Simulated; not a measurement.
A series of calculations on HfN

Part 1: Relaxation

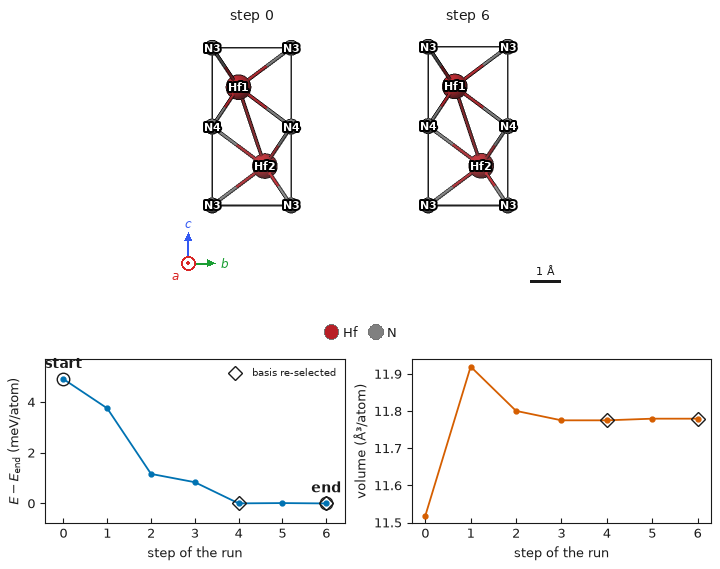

First and last geometry of a relaxation of crystalline HfN (set up in P6_3/mmc), with the history of the run. Style: ball-and-stick. Shown: the cell of the calculation, along the a axis.

Theory: DFT PBE, scalar-relativistic, plane waves, PAW.

The input:
```yaml
crystal:
  lattice:
    - [3.1339080219, 0.0, 0.0]
    - [-1.566954011, 2.7140439601, 0.0]
    - [0.0, 0.0, 5.41676772]
  atoms:
    - { symbol: Hf, position: [0.66666667, 0.33333333, 0.75] }
    - { symbol: Hf, position: [0.33333333, 0.66666667, 0.25] }
    - { symbol: "N", position: [0.0, 0.0, 0.0] }
    - { symbol: "N", position: [0.0, 0.0, 0.5] }
basis:
  ecutwfc: 420
kpoints:
  mp_grid: { grid: [18, 18, 8] }
hamiltonian:
  xc: pbe
scf:
  occupations: { method: gaussian, width: 0.1 }
output:
  forces: true
  stress: true
  eigenvalues: true
relax:
  adjacent_minimum: "off"
  f_tol: 0.005
  max_steps: 80
  cell: { stress_tol: 0.05 }
```

Command:
```bash
dft run input.yaml --threads 1 --pin off --max-ram 2560MiB --backend cpu --events-out ev --progress --plain --runs-dir out
```

Question: Did the run converge, and what did it change?

Answer: It converged. The atoms keep their places relative to the cell (all moves are under 0.005 Å). The drawn cell changes as follows: a = b 3.134 → 3.159 Å (+0.8 %), c 5.417 → 5.451 Å (+0.6 %); the volume changes by +2.3 %. Some distances before and after: Hf1–Hf1 3.134 → 3.159 Å, Hf1–Hf2 3.257 → 3.279 Å, Hf1–N3 2.260 → 2.277 Å. The space group stays P6_3/mmc (No. 194). After 4 accepted moves (6 points after the start) the energy has fallen by 4.9 meV per atom. All forces vanish by symmetry, so only the cell relaxes. The pressure goes from 6.09 to 0.00 GPa. The SCF was repeated twice at an unchanged geometry on a basis and grid sized afresh for the cell, which shifted the energy by 0.8 meV per atom at most.

Part 2: A change

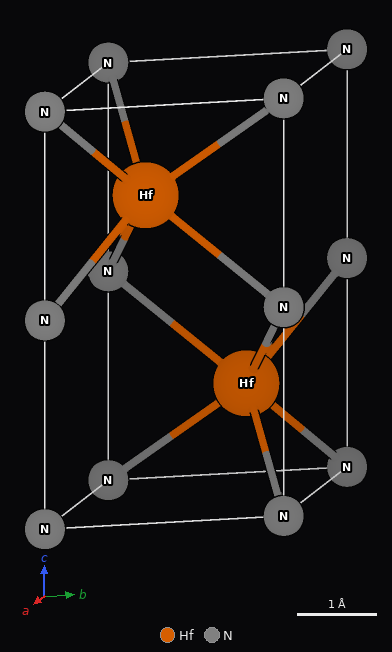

The starting point is a crystal of HfN (set up in P6_3/mmc). Style: ball-and-stick. Shown: the cell of the calculation, slightly off an axis.

These are results of DFT PBE, scalar-relativistic, plane waves, PAW, not measurements. Settings: plane-wave cutoff 420 eV; k-point mesh 18 × 18 × 8; occupations gaussian; smearing width 0.1 eV; no spin polarisation.

Now this is done to it. The crystal is put under a hydrostatic pressure of 10 GPa. Cell and atoms are relaxed at that pressure.

Q: What does the calculation give for the changed structure?

A: The drawn cell changes as follows: a = b 3.159 → 3.122 Å (−1.2 %), c 5.451 → 5.386 Å (−1.2 %); the volume changes by −3.5 %. The atoms keep their places relative to the cell (all moves are under 0.005 Å). Some distances before and after: Hf–Hf 3.159 → 3.122 Å, Hf–N 2.277 → 2.250 Å. The space group stays P6_3/mmc (No. 194). The energy rises by 12.5 meV per atom. Pressure: 0.0 GPa before, 10.0 GPa after.

Part 3: Series

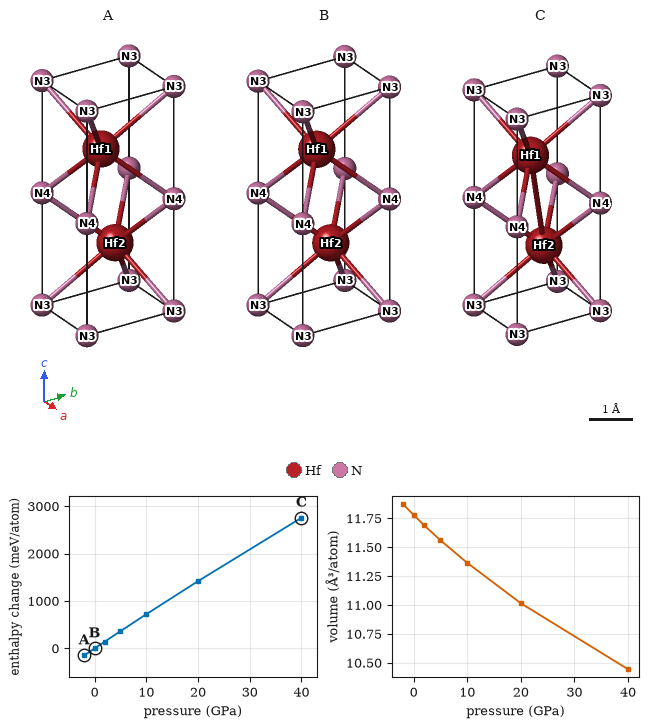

Members of a series of calculations on solid HfN (set up in P6_3/mmc), marked on the first curve. The picture is a ball-and-stick view of the cell of the calculation, seen slightly off an axis.

Theory: DFT PBE, scalar-relativistic, plane waves, PAW. Settings: plane-wave cutoff 420 eV; k-point mesh 18 × 18 × 8; occupations gaussian; smearing width 0.1 eV; no spin polarisation.

Q: How does the crystal respond to pressure?

A: The structure is relaxed at several pressures. A (pressure −2.0 GPa): enthalpy change −148 meV/atom, volume 11.87 Å³ per atom. B (pressure 0.0 GPa): enthalpy change 0.0 meV/atom, volume 11.78 Å³ per atom. C (pressure 40.0 GPa): enthalpy change 2758 meV/atom, volume 10.45 Å³ per atom. The rest compares A with C. The volume changes by −12.0 %, with a = b 3.168 → 3.034 Å (−4.2 %), c 5.465 → 5.241 Å (−4.1 %). Among the bonded contacts that change: Hf–Hf 3.288 → 3.152 Å, Hf–Hf 3.168 → 3.034 Å, Hf–N 2.283 → 2.188 Å.

Timing: 7 of the runs behind this (inputs of 4 atoms) took 36 s to 1.8 min of wall time each (median 77 s), on one thread of Arm Neoverse V1 or Arm Neoverse V2. Among them: PBE cell relaxation, 90 s. The hosts were shared, and the program was a development build.
